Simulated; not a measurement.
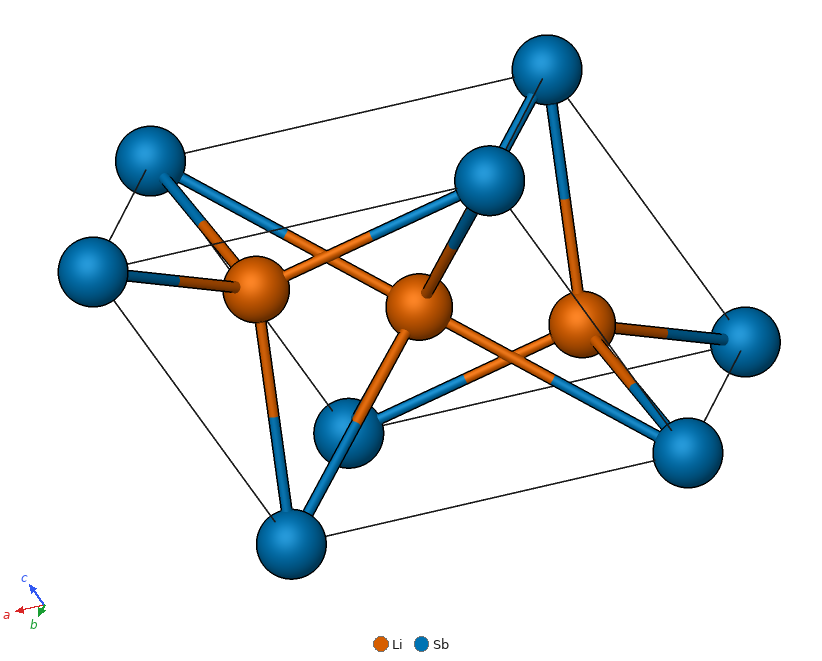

Shown here is a ball-and-stick view of the crystal, taken from a general direction. The lines enclose the simulation cell; boundary atoms appear with their images.

The run was set up as follows:
```yaml
crystal:
  lattice:
    - [0.0, 3.2865, 3.2865]
    - [3.2865, 0.0, 3.2865]
    - [3.2865, 3.2865, 0.0]
  atoms:
    - { symbol: Li, position: [0.25, 0.25, 0.25] }
    - { symbol: Li, position: [0.75, 0.75, 0.75] }
    - { symbol: Li, position: [0.5, 0.5, 0.5] }
    - { symbol: Sb, position: [0.0, 0.0, 0.0] }
basis:
  ecutwfc: 420
kpoints:
  mp_grid: { grid: [8, 8, 8] }
hamiltonian:
  xc: pbe
scf:
  occupations: { method: gaussian, width: 0.02 }
output:
  forces: true
  stress: true
  eigenvalues: true
  populations: true
```
Run as:
```sh
dft run input.yaml --threads 1 --pin off --max-ram 2560MiB --backend cpu --events-out ev --progress --plain --runs-dir out
```

Level of theory and settings: unnamed code, DFT PBE, scalar-relativistic, plane waves, PAW, E_cut = 420 eV, 8×8×8 k-points, Gaussian smearing of 0.02 eV, no spin polarisation.

Predict the gap.

Answer. A semiconductor at this level, with a gap of 0.71 eV on the k-mesh (the true edges may lie between mesh points, so the gap can be somewhat smaller).

Give the pressure and its sign.

Answer. The computed pressure is -0.3 GPa (stretched: it would shrink).

Provenance: a structure as deposited in the Crystallography Open Database. Earlier steps of the study may have refined or changed the cell and positions. It was run through an electronic-structure code as a DFT input.

Cost: the PBE single point behind this (4 atoms in its input) took 2.6 s of wall time on one thread of Arm Neoverse V1. The host was shared with other jobs. The program was a development build.
